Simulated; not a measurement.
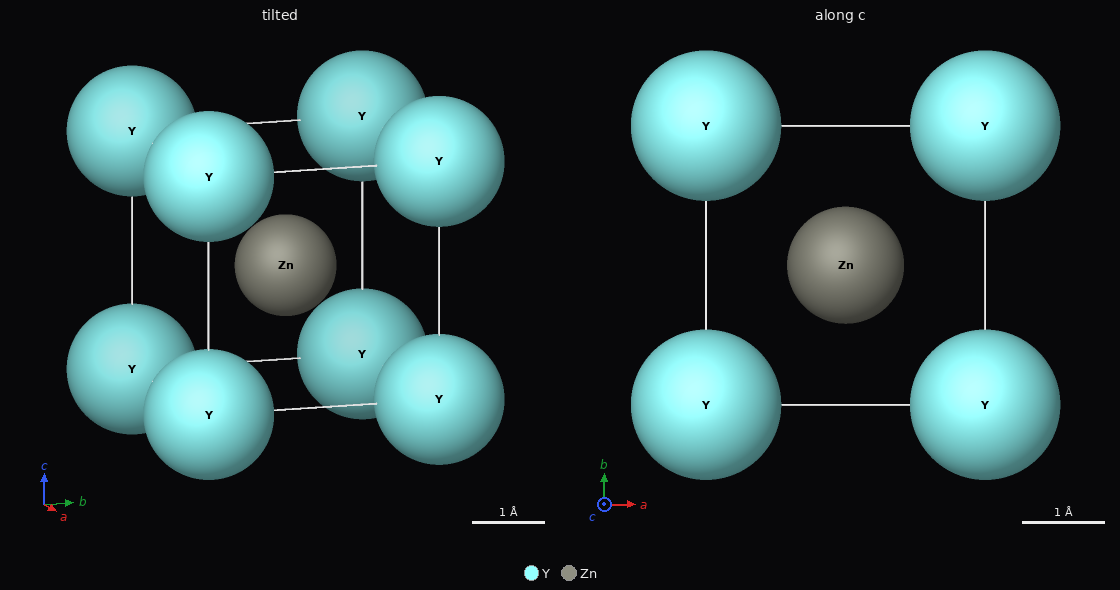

Crystal structure, spheres-only style, seen slightly off an axis and along the c axis. The conventional unit cell is outlined; an atom on or near a face, edge or corner is repeated at each equivalent position.

Size of the cell: a = 3.412 Å, b = 3.412 Å, c = 3.412 Å, α = 90.00°, β = 90.00°, γ = 90.00°.

> Work out the formula from the picture.

YZn. The cell holds 1 Y, 1 Zn, counting shared atoms by their share.

> Which of the 230 space groups is it?

Pm-3m (No. 221), with Y on 1a and Zn on 1b.

> Give the prototype.

Caesium chloride (CsCl, B2) type.

Starting structure: a structure based on an entry of the Crystallography Open Database. The cell was then strained or its atoms displaced on purpose. An electronic-structure calculation with the program was run on it.

At this level of theory the run's own cell isn't at rest (compressed, at 7 GPa), so its distances can differ from those at equilibrium, the more so the softer the solid.

Run time: the PBEsol single point behind this (2 atoms in its input) needed 3 s of wall time on one thread of Arm Neoverse V2, with a peak memory of 0.34 GiB. The host was shared, and the program was a development build.
